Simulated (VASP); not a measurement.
TaRu: space group P4/mmm (No. 123), a = 3.053 Å, b = 3.053 Å, c = 3.389 Å, α = 90.00°, β = 90.00°, γ = 90.00°. Source: an entry of the Crystallography Open Database, as set up for an electronic-structure calculation. Forms under 0.4 % of the area are left out.

Q: Estimate the growth shape by the BFDH rule (face distance proportional to 1/d, absences counted).

A: The forms computed, by share of the surface:

| form | faces | d (Å) | share of area (%) |
| --- | --- | --- | --- |
| {100} | 4 | 3.053 | 64.3 |
| {001} | 2 | 3.389 | 35.7 |

The crystal is roughly equant (blocky). Widths along a, b and c stand as 1.00 : 1.00 : 0.90.

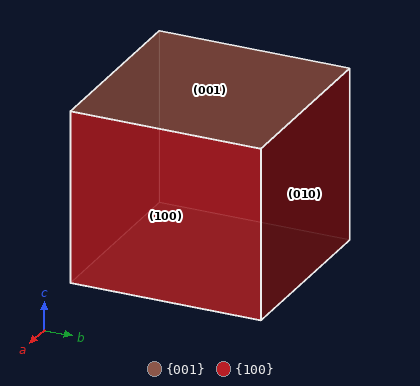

The computed shape, faces indexed. The rule is geometric and ignores bonding and growth conditions.

Timing: the PBEsol single point behind this (2 atoms in its input) needed 28 s (wall time) on one MPI rank of Intel Xeon Platinum 8259CL (Skylake/Cascade Lake). The host was shared with other jobs, which can slow a run.
